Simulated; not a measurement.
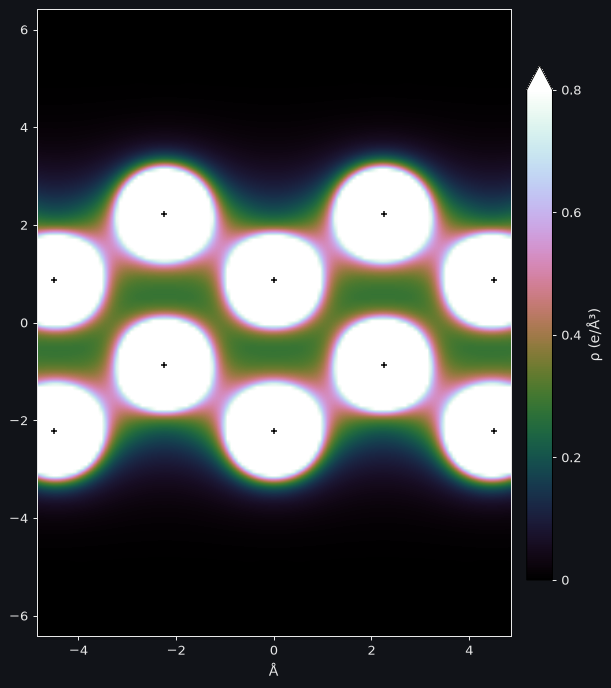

The valence charge density (pseudo) on a plane through atoms (crosses mark nuclei in the plane).

The calculation used an electronic-structure code, DFT PBE, scalar-relativistic, plane waves, PAW.

Candidates:
A. ZnCu₂SnSe₄, a = 5.76 Å, b = 5.76 Å, c = 11.52 Å, α = 90.00°, β = 90.00°, γ = 90.00°. Space group I-4; a cell that goes back to a database of computed crystals (as listed there, or changed since), not necessarily the ambient phase; computed without spin polarisation.
B. SrNi₂As₂, a = 4.15 Å, b = 4.15 Å, c = 10.69 Å, α = 90.00°, β = 90.00°, γ = 90.00°. Space group I4/mmm; a generated structure, not necessarily the stable one; computed without spin polarisation.
C. W (slab), a = 3.18 Å, b = 3.18 Å, c = 19.78 Å, α = 90.00°, β = 90.00°, γ = 90.00°. 

> Which candidate gave the map?

Candidate C: W on the (110) plane of the calculation cell, a cut from vacuum to vacuum, which holds W. W–W (2.63 Å): ρ at the midpoint is about 0.53 e/Å³. W–W (2.85 Å): ρ at the midpoint is about 0.34 e/Å³.

Wall-clock times: PBE relaxation (4 atoms), 2.3 min on one thread of Arm Neoverse N1; PBE cell relaxation (5 atoms), 3 min on 2 threads of Arm Neoverse V2; PBE single point (8 atoms), 3.5 min on 8 threads of Arm Neoverse V1. The times give a sense of scale, and aren't a controlled comparison. The hosts were shared, and the program was a development build.
